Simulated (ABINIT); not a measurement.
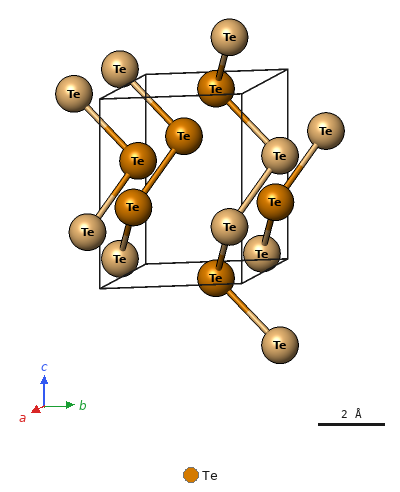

Figure 1. The input geometry (ball-and-stick view of the cell of the calculation, seen slightly off an axis; neighbours outside the cell are drawn fainter). An atom can appear more than once, as a periodic image.

## Optical-spectrum calculation, with input and output: Te (part 1 of 2)

The run: optical-spectrum calculation of Te (P3₁21, 3 atoms in the cell). Method and program: Kohn-Sham DFT of a periodic cell, LDA, PseudoDojo NC SR LDA v0.4.1 standard, no spin polarisation (ABINIT 10.8.3).

The structure derives from an entry of the Crystallography Open Database.

## Output
```
.Version 10.8.3 of ABINIT
 DATASET    1 : space group P3_1 2 1 (#152); Bravais hP (primitive hexag.)
================================================================================
 Values of the parameters that define the memory need for DATASET  1.
     intxc =       0    ionmov =       0      iscf =       7    lmnmax =       6
     lnmax =       6     mgfft =      60  mpssoang =       3    mqgrid =    3001
     natom =       3  nloc_mem =       1    nspden =       1   nspinor =       1
    nsppol =       1      nsym =       6    n1xccc =    2501    ntypat =       1
    occopt =       1   xclevel =       1
       mpw =        6822          nfft =      138240          nkpt =          45
================================================================================
================================================================================

 DATASET    2 : space group P3_1 2 1 (#152); Bravais hP (primitive hexag.)
================================================================================
 Values of the parameters that define the memory need for DATASET  2.
     intxc =       0    ionmov =       0      iscf =      -2    lmnmax =       6
     lnmax =       6     mgfft =      60  mpssoang =       3    mqgrid =    3001
     natom =       3  nloc_mem =       1    nspden =       1   nspinor =       1
    nsppol =       1      nsym =       6    n1xccc =    2501    ntypat =       1
    occopt =       1   xclevel =       1
       mpw =        6822          nfft =      138240          nkpt =          45
================================================================================
================================================================================

 DATASET    3 : space group P3_1 2 1 (#152); Bravais hP (primitive hexag.)
================================================================================
 Values of the parameters that define the memory need for DATASET  3.
     intxc =       0    ionmov =       0      iscf =       7    lmnmax =       6
     lnmax =       6     mgfft =      60  mpssoang =       3    mqgrid =    3001
     natom =       3  nloc_mem =       1    nspden =       1   nspinor =       1
    nsppol =       1      nsym =       6    n1xccc =    2501    ntypat =       1
    occopt =       1   xclevel =       1
       mpw =        6822          nfft =      138240          nkpt =          45
================================================================================
================================================================================

--------------------------------------------------------------------------------
------------- Echo of variables that govern the present computation ------------
--------------------------------------------------------------------------------
 -outvars: echo values of preprocessed input variables --------
            acell      8.4168401591E+00  8.4168401592E+00  1.1194737562E+01 Bohr
              amu      1.27600000E+02
           diemac      6.00000000E+00
             ecut      3.50000000E+01 Hartree
           getden1          0
           getden2          1
           getden3          0
           getwfk1          0
           getwfk2          0
           getwfk3          2
             iscf1          7
             iscf2         -2
             iscf3          7
              ixc           7
           jdtset        1    2    3
         kptrlatt        8    0    0      0    8    0      0    0    6
          kptrlen      6.71684254E+01
            natom           3
            nband1         24
            nband2         36
            nband3         32
           nbdbuf1          0
           nbdbuf2          4
           nbdbuf3          0
           ndtset           3
            ngfft          48      48      60
             nkpt          45
            nstep1         80
            nstep2        120
            nstep3         80
             nsym           6
           ntypat           1
        optdriver1          0
        optdriver2          0
        optdriver3          8
           prtden1          1
           prtden2          0
           prtden3          1
        prtebands           0
           prteig           0
           prtevk1          0
           prtevk2          0
           prtevk3          1
            prtwf1          0
            prtwf2          1
            prtwf3          1
            rprim      1.0000000000E+00  0.0000000000E+00  0.0000000000E+00
                      -5.0000000000E-01  8.6602540380E-01  0.0000000000E+00
                       0.0000000000E+00  0.0000000000E+00  1.0000000000E+00
           shiftk      0.00000000E+00  0.00000000E+00  5.00000000E-01
          spgroup         152
           tolvrs1     1.00000000E-12
           tolvrs2     0.00000000E+00
           tolvrs3     0.00000000E+00
           tolwfr1     0.00000000E+00
           tolwfr2     1.00000000E-12
           tolwfr3     0.00000000E+00
            typat      1  1  1
         wfk_task1          0
         wfk_task2          0
         wfk_task3          7
           xangst      1.6279369989E+00  2.8196695937E+00  0.0000000000E+00
                      -5.9906299960E-01  1.0376075523E+00  3.9493333307E+00
                       1.1981259992E+00  0.0000000000E+00  1.9746666653E+00
            xcart      3.0763550781E+00  5.3284032976E+00  0.0000000000E+00
                      -1.1320650014E+00  1.9607941000E+00  7.4631583749E+00
                       2.2641300028E+00  0.0000000000E+00  3.7315791874E+00
             xred      7.3100000000E-01  7.3100000000E-01  0.0000000000E+00
                       6.5772029558E-18  2.6900000000E-01  6.6666666667E-01
                       2.6900000000E-01  0.0000000000E+00  3.3333333333E-01
            znucl       52.00000

================================================================================

 chkinp: Checking input parameters for consistency, jdtset=   1.

 chkinp: Checking input parameters for consistency, jdtset=   2.

 chkinp: Checking input parameters for consistency, jdtset=   3.

================================================================================
== DATASET  1 ==================================================================

--- !DatasetInfo
iteration_state: {dtset: 1, }
dimensions: {natom: 3, nkpt: 45, mband: 24, nsppol: 1, nspinor: 1, nspden: 1, mpw: 6822, }
cutoff_energies: {ecut:  35.0, pawecutdg:  -1.0, }
electrons: {nelect:   4.80000000E+01, charge:   0.00000000E+00, occopt:   1.00000000E+00, tsmear:   1.00000000E-02, }
meta: {optdriver: 0, ionmov: 0, optcell: 0, iscf: 7, paral_kgb: 0, }
...

 Exchange-correlation functional for the present dataset will be:
  LDA: Perdew-Wang 92 LSD fit to Ceperley-Alder data - ixc=7
  J.P.Perdew and Y.Wang, PRB 45, 13244 (1992)

 Real(R)+Recip(G) space primitive vectors, cartesian coordinates (Bohr,Bohr^-1):
 R(1)=  8.4168402  0.0000000  0.0000000  G(1)=  0.1188094  0.0685947  0.0000000
 R(2)= -4.2084201  7.2891974  0.0000000  G(2)=  0.0000000  0.1371893  0.0000000
 R(3)=  0.0000000  0.0000000 11.1947376  G(3)=  0.0000000  0.0000000  0.0893277
 Unit cell volume ucvol=  6.8681964E+02 bohr^3
 Angles (23,13,12)=  9.00000000E+01  9.00000000E+01  1.20000000E+02 degrees

 getcut: wavevector=  0.0000  0.0000  0.0000  ngfft=  48  48  60
         ecut(hartree)=     35.000   => boxcut(ratio)=   2.01251

--- Pseudopotential description ------------------------------------------------
- pspini: atom type   1  psp file is ./Te.upf
  52.00000  16.00000  180309                  znucl, zion, pspdat
12 -1012 2 -1 1278                            pspcod,pspxc,lmax,lloc,mmax
     nproj     2     2     2

   5.20634819E+03                                ecore*ucvol(ha*bohr**3)
--------------------------------------------------------------------------------

================================================================================

--- !BeginCycle
iteration_state: {dtset: 1, }
solver: {iscf: 7, nstep: 80, nline: 4, wfoptalg: 0, }
tolerances: {tolvrs: 1.00E-12, }
...

     iter   Etot(hartree)      deltaE(h)  residm     vres2
 ETOT  1  -311.78241836322    -3.118E+02 1.311E+00 1.580E+01
 ETOT  2  -313.88315621147    -2.101E+00 4.852E-02 2.697E+01
 ETOT  3  -313.89183151602    -8.675E-03 7.595E-03 4.627E+00
 ETOT  4  -313.89285989797    -1.028E-03 1.605E-04 5.530E-01
 ETOT  5  -313.89297916921    -1.193E-04 2.448E-05 2.847E-02
 ETOT  6  -313.89298569219    -6.523E-06 3.852E-06 5.626E-03
 ETOT  7  -313.89298698727    -1.295E-06 8.019E-07 1.276E-04
 ETOT  8  -313.89298705172    -6.444E-08 9.091E-08 1.926E-06
 ETOT  9  -313.89298705757    -5.855E-09 2.178E-08 9.780E-08
 ETOT 10  -313.89298705841    -8.378E-10 2.563E-09 1.130E-09
 ETOT 11  -313.89298705854    -1.244E-10 5.957E-10 2.032E-10
 ETOT 12  -313.89298705855    -1.569E-11 7.341E-11 4.580E-11
 ETOT 13  -313.89298705856    -4.775E-12 1.678E-11 4.290E-12
 ETOT 14  -313.89298705855     1.478E-12 2.120E-12 2.220E-13

 At SCF step   14       vres2   =  2.22E-13 < tolvrs=  1.00E-12 =>converged.

 Cartesian components of stress tensor (hartree/bohr^3)
  sigma(1 1)=  7.11480075E-05  sigma(3 2)=  0.00000000E+00
  sigma(2 2)=  7.11480068E-05  sigma(3 1)=  0.00000000E+00
  sigma(3 3)=  6.61707133E-05  sigma(2 1)=  7.61960252E-14

--- !ResultsGS
iteration_state: {dtset: 1, }
comment   : Summary of ground state results
lattice_vectors:
- [  8.4168402,   0.0000000,   0.0000000, ]
- [ -4.2084201,   7.2891974,   0.0000000, ]
- [  0.0000000,   0.0000000,  11.1947376, ]
lattice_lengths: [   8.41684,    8.41684,   11.19474, ]
lattice_angles: [ 90.000,  90.000, 120.000, ] # degrees, (23, 13, 12)
lattice_volume:   6.8681964E+02
convergence: {deltae:  1.478E-12, res2:  2.220E-13, residm:  2.120E-12, diffor: null, }
etotal    :  -3.13892987E+02
entropy   :   0.00000000E+00
fermie    :   1.56180544E-01
cartesian_stress_tensor: # hartree/bohr^3
- [  7.11480075E-05,   7.61960252E-14,   0.00000000E+00, ]
- [  7.61960252E-14,   7.11480068E-05,   0.00000000E+00, ]
- [  0.00000000E+00,   0.00000000E+00,   6.61707133E-05, ]
pressure_GPa:  -2.0444E+00
xred      :
- [  7.3100E-01,   7.3100E-01,   0.0000E+00, Te]
- [  6.5772E-18,   2.6900E-01,   6.6667E-01, Te]
- [  2.6900E-01,   0.0000E+00,   3.3333E-01, Te]
cartesian_forces: # hartree/bohr
- [ -1.01620398E-03,  -1.76011693E-03,  -0.00000000E+00, ]
- [ -1.01620398E-03,   1.76011693E-03,  -0.00000000E+00, ]
- [  2.03240797E-03,   1.39412949E-14,  -0.00000000E+00, ]
force_length_stats: {min:   2.03240797E-03, max:   2.03240797E-03, mean:   2.03240797E-03, }
...

 Integrated electronic density in atomic spheres:
 ------------------------------------------------
 Atom  Sphere_radius  Integrated_density
    1        2.00000         11.92047365
    2        2.00000         11.92047365
    3        2.00000         11.92047365
================================================================================

 ----iterations are completed or convergence reached----

 Mean square residual over all n,k,spin=   27.140E-16; max=  21.196E-13
 reduced coordinates (array xred) for    3 atoms
       0.731000000000      0.731000000000      0.000000000000
       0.000000000000      0.269000000000      0.666666666667
       0.269000000000      0.000000000000      0.333333333333
 rms dE/dt=  9.8764E-03; max dE/dt=  8.5532E-03; dE/dt below (all hartree)
    1       0.008553226495      0.008553226495      0.000000000000
    2       0.008553226495     -0.017106452989      0.000000000000
    3      -0.017106452989      0.008553226495      0.000000000000
```
